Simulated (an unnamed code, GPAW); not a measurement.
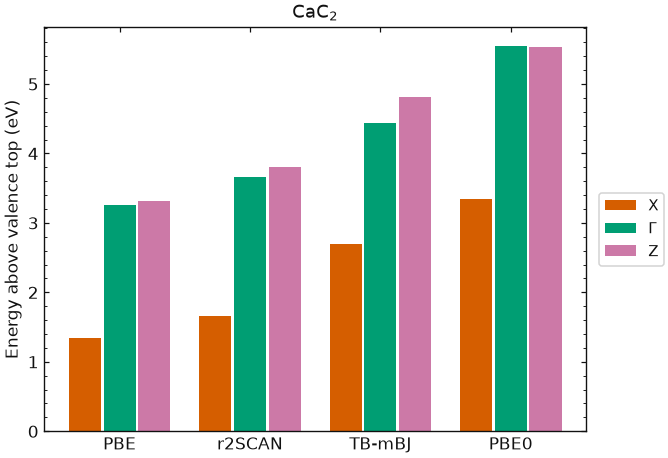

Lowest conduction level at each named k point, counted from the valence-band top at Z, by several methods on one cell of CaC$_{2}$, space group I4/mmm (No. 139), 3 atoms in the primitive cell; a = 3.869 Å, c = 6.404 Å (tetragonal axes). All runs are without spin-orbit coupling and carry no moments. In reduced coordinates of the cell that was run, X is (0.5, −0.5, 0) and Z is (0.5, 0.5, −0.5).

| method | program | X (eV) | Γ (eV) | Z (eV) |
| --- | --- | --- | --- | --- |
| PBE | unnamed code | 1.34 | 3.26 | 3.32 |
| r2SCAN | unnamed code | 1.66 | 3.66 | 3.81 |
| TB-mBJ | GPAW | 2.70 | 4.44 | 4.81 |
| PBE0 | unnamed code | 3.35 | 5.54 | 5.53 |

**Estimate the HSE06 values. It was run as: HSE06, unnamed-code PAW, 6×6×6 k mesh, 420 eV cutoff, Fermi-Dirac smearing of 0.05 eV (unnamed code).**

HSE06 screens off the long-range part of PBE0's exact exchange, so it lies between PBE and PBE0, here 0.74 eV under PBE0 at X. HSE06 gives 2.61 eV at X, 4.77 eV at Γ and 4.78 eV at Z, which is +1.27 eV from PBE at X.

**Does HSE06 shift these levels rigidly from PBE?**

The shifts are +1.27 eV at X, +1.51 eV at Γ and +1.46 eV at Z, and at points that aren't plotted +1.45 eV (N): over the named points that both runs hold, a spread of 0.24 eV on a mean of 1.42 eV, so one shift describes them only roughly.

**How do the methods rank at X?**

From low to high: PBE 1.34, r2SCAN 1.66, HSE06 2.61, TB-mBJ 2.70, PBE0 3.35 eV. Too close to rank are HSE06 against TB-mBJ (different programs, potentials and cutoffs).

Settings. PBE: unnamed-code PAW, 10×10×10 k mesh, 420 eV cutoff, Fermi-Dirac smearing of 0.05 eV (unnamed code). r2SCAN: unnamed-code PAW, 10×10×10 k mesh, 500 eV cutoff, Fermi-Dirac smearing of 0.05 eV (unnamed code). TB-mBJ: GPAW PAW data sets for LDA (gpaw-data 1.2.1), 6×6×6 k mesh, 800 eV cutoff, Fermi-Dirac smearing of 0.05 eV (GPAW). PBE0: unnamed-code PAW, 6×6×6 k mesh, 420 eV cutoff, Fermi-Dirac smearing of 0.05 eV (unnamed code).

These are five of the 10 methods that were run on this cell. The runs come from different programs and meshes, which adds differences of its own. The cell comes from a database of computed structures, and whether it is the stable form of this composition wasn't checked. r2SCAN, HSE06, TB-mBJ and PBE0: the PAW data sets were made with another functional. LDA, GGA and most meta-GGA functionals understate gaps. HSE06 and PBE0: the k mesh is thin for exact exchange. TB-mBJ: this is a model potential built to give gaps, with no total energy. In reduced coordinates of the cell that was run, N is (0.5, 0, 0).

Wall-clock times with 3 atoms in the input: PBE single point in the unnamed code, 2.1 s on 2 threads; r2SCAN single point in the unnamed code, 22 s on 2 threads; PBE0 band structure in the unnamed code, 54 s on one NVIDIA H100 GPU, with 2 threads; HSE06 band structure in the unnamed code, 67 s on one NVIDIA H100 GPU, with 2 threads. They ran on 2 threads of various AMD EPYC, Arm Neoverse and Intel Xeon processors, plus one NVIDIA H100 GPU for 2 of the runs. The times give a sense of scale, and aren't a controlled comparison. The hosts were shared with other jobs. The unnamed code was a development build.
